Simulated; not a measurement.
System: ZnS, space group R3m (No. 160).

Starting cell:
```yaml
crystal:
  lattice:
    - [-3.84620, 0.00000, 0.00000]
    - [-1.92310, -3.33091, 0.00000]
    - [-1.92310, -1.11030, 18.89858]
  atoms:
    - { symbol: Zn, position: [0.00002, 0.00002, 0.60420] }
    - { symbol: Zn, position: [0.50002, 0.50002, 0.10420] }
    - { symbol: Zn, position: [0.38887, 0.38887, 0.43763] }
    - { symbol: Zn, position: [0.88887, 0.88887, 0.93763] }
    - { symbol: Zn, position: [0.27773, 0.27773, 0.77105] }
    - { symbol: Zn, position: [0.77773, 0.77773, 0.27105] }
    - { symbol: S, position: [0.45835, 0.45835, 0.22919] }
    - { symbol: S, position: [0.95835, 0.95835, 0.72919] }
    - { symbol: S, position: [0.23607, 0.23607, 0.89603] }
    - { symbol: S, position: [0.73607, 0.73607, 0.39603] }
    - { symbol: S, position: [0.34729, 0.34729, 0.56239] }
    - { symbol: S, position: [0.84729, 0.84729, 0.06239] }
```

Calculation: rigid opening of a crystal across a plane by lengthening cell vector c along the normal, one cut a cell, unrelaxed, by plane-wave density functional theory with PAW datasets, free energies less that of the undisturbed cell; scalar-relativistic. Level: PBE, no spin polarisation.

wave cutoff 420 eV; k mesh 8×8×2; occupations Gaussian; smearing width 0.05 eV; k shift (0, 0, 0) (mesh steps); start relaxed; height of the cut 0 (fraction of cell vector c).

Describe the result: the separation energy and traction against opening. The opening takes the values 0.0, 0.5, 1.0, 2.0, 3.0, 6.0 Å.

The separation energy rises from 0.0 mJ/m² at opening 0.0 Å to 2625.8 mJ/m² at 6.0 Å. The traction goes from 0.03 GPa at opening 0.0 Å to 0.25 GPa at 6.0 Å, not monotonically, with a high of 14.57 GPa at 0.5 Å. The greatest sampled traction is 14.6 GPa. The opening at greatest traction is 0.5 Å. The spacing at cut is 2.36 Å.

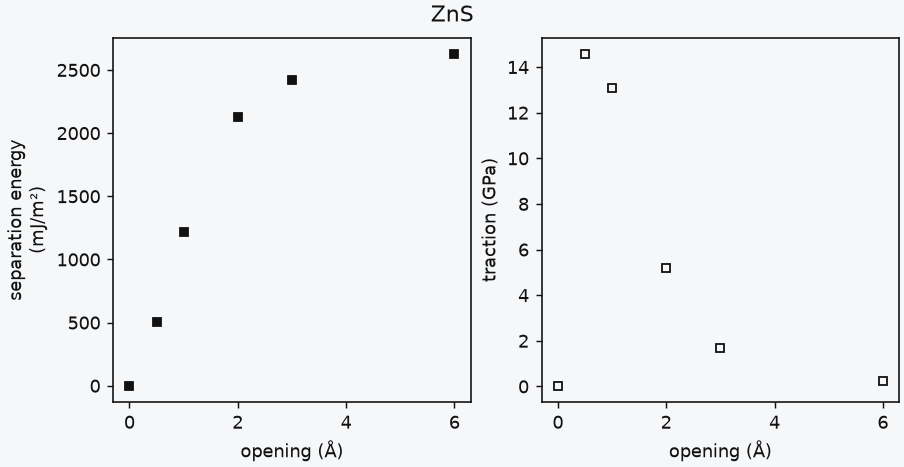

Note: gap closes along the scan on a mesh chosen for the insulator.

Run times: 6 of the runs behind this (PBE single point; inputs of 12 atoms) took 27 to 73 s of wall time each (median 36 s), on 2 threads of Intel Xeon Platinum 8259CL (Skylake/Cascade Lake). Launch command: `dft run input.yaml --threads 2 --pin off --max-ram 5120MiB --backend cpu --events-out ev --progress --plain --runs-dir out`. The hosts were shared, and the program was a development build.
